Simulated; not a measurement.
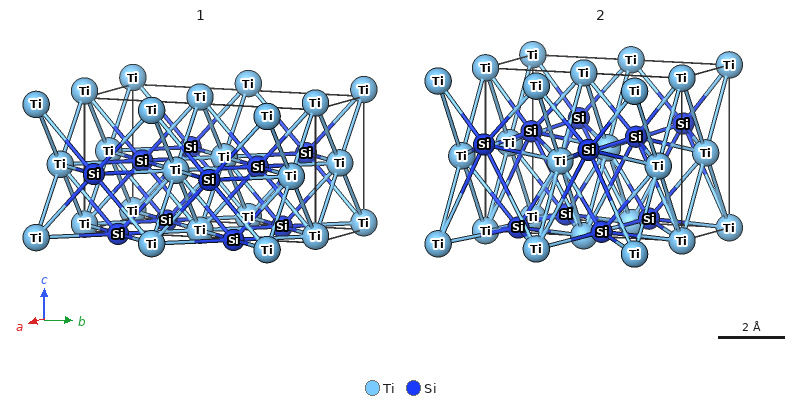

Two geometries of crystalline TiSi (set up in Pmm2) (coarse preliminary run), drawn at one scale. One is the start of a relaxation, the other its converged end. Style: ball-and-stick. Shown: the cell of the calculation, repeated 2 × 1 × 1 with one cell outlined, slightly off an axis.

Level of theory: DFT r2SCAN, scalar-relativistic, plane waves, PAW. (plane-wave cutoff 500 eV; k-point mesh 6 × 4 × 4; occupations gaussian; smearing width 0.1 eV; no spin polarisation; cell and atoms relaxed; force threshold 0.05 eV/Å; at most 80 steps)

**Which geometry has the lower energy?**

Structure 1 is the relaxed one. The largest moves relative to the cell, 0.33 Å, are those of Si atoms. Largest moves by element: Si 0.33 Å, Ti 0.21 Å. The volume changes by −1.8 %, with a 3.618 → 3.694 Å (+2.1 %), b 6.492 → 7.633 Å (+17.6 %), c 4.973 → 4.069 Å (−18.2 %). Near-neighbour distances that change, for instance: Si–Si 2.753 → 3.817 Å, Si–Si 3.038 → 3.817 Å, Si–Ti 3.556 → 2.790 Å, Si–Ti 3.460 → 2.789 Å. Among the angles between lasting bonds that change: Ti–Si–Ti 151.1° → 180.0°, Ti–Si–Ti 78.7° → 60.6°, Ti–Si–Ti 73.8° → 60.6°. The space group (tolerance 0.01 Å) goes from Pmm2 (No. 25) to Cmmm (No. 65). The energy falls by 3.525 eV per cell of the calculation in 7 accepted moves (9 points after the start). Largest force component: 3.4 eV/Å at the start, 0.0044 eV/Å at the end. The pressure goes from 16.58 to 0.00 GPa. The line search rejected the trial step at point 5 of the run, counted from 0. At 1 point the geometry stayed and the basis and grid were re-selected for the new cell (energy shift of 3.4 meV per cell of the calculation at most each time). The run took 2.2 min on 2 threads of Intel(R) Xeon(R) Platinum 8488C (Sapphire Rapids), with other jobs on the host, peak memory 0.7 GiB.
